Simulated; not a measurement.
TiSi2

```
Ti Si
1.0
     3.54828   -0.00022   -0.00002
    -0.00085   13.55788    0.00038
    -0.00002    0.00010    3.57929
Ti Si
4 8
Direct
  0.00000 0.60317 0.75000
  0.50000 0.10317 0.75000
  0.99998 0.39685 0.25000
  0.49998 0.89685 0.25000
  0.00008 0.94079 0.75002
  0.50008 0.44079 0.75002
  0.49984 0.55914 0.25001
  0.99984 0.05914 0.25001
  0.49981 0.75024 0.74987
  0.99981 0.25024 0.74987
  0.00026 0.74978 0.25005
  0.50026 0.24978 0.25005
```

Space group Cmcm; a structure from a database of computed crystals, not necessarily the ambient phase; changed on purpose from its base cell (all atoms moved at random, sigma 0.02 A a component; relaxed back); computed without spin polarisation.

These are results of DFT PBE, scalar-relativistic, plane waves, PAW, not measurements.

Core electrons are frozen (PAW), and the valence fields are smoothed inside the atomic spheres.

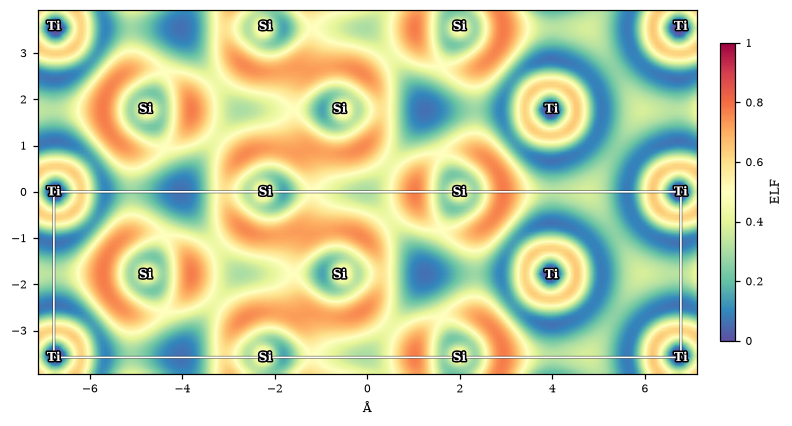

Figure 1. Electron localisation function on the (100) plane of the conventional cell.

Q: Read the bonding off the picture.

A:
- Atoms in the plane: Ti and Si.
- Si–Si (2.40 Å): the ELF peaks at about 0.70 between the atoms.
- Ti–Si (2.67 Å): the ELF peaks at about 0.75 in the valence shell of Si, 0.9 Å from its nucleus, and is about 0.40 at the midpoint.
- The features right at Ti lie inside the PAW spheres, where the map follows smoothed inner orbitals and isn't to be read closely.

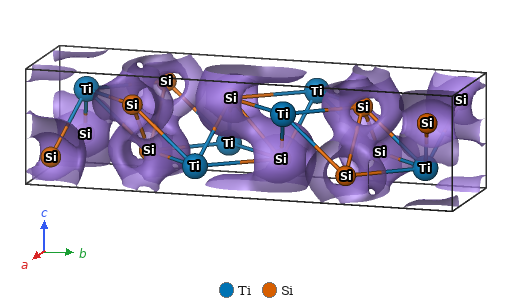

Figure 2. Isosurface of the ELF at 0.65 (purple), seen slightly off an axis. Core shells and regions of very low density are left out. Sticks mark near contacts.

Q: Describe the localisation domains.

A: The surface consists of channels that run through the cell in one direction and sheets that run through the cell in two directions, counted in one cell of 12 atoms. Regions shared between cells count once. Along the contacts the grid gives the following. Ti–Si (2.59 Å): the ELF peaks at about 0.75 in the valence shell of Si, 0.9 Å from its nucleus, and is about 0.40 at the midpoint.

Q: Does the calculation make it a metal, or give it a gap?

A: It has no gap at the Fermi level at this level of theory.

Run time: the PBE cell relaxation behind this (6 atoms in its input) took 2.2 min of wall time on 2 threads of virtual AMD Turin (Zen 5), with a peak memory of 1.2 GiB. Command: `dft run input.yaml --threads 2 --pin off --max-ram 5120MiB --backend cpu --events-out ev --progress --plain --runs-dir out`. The host was shared with other jobs. The program was a development build.
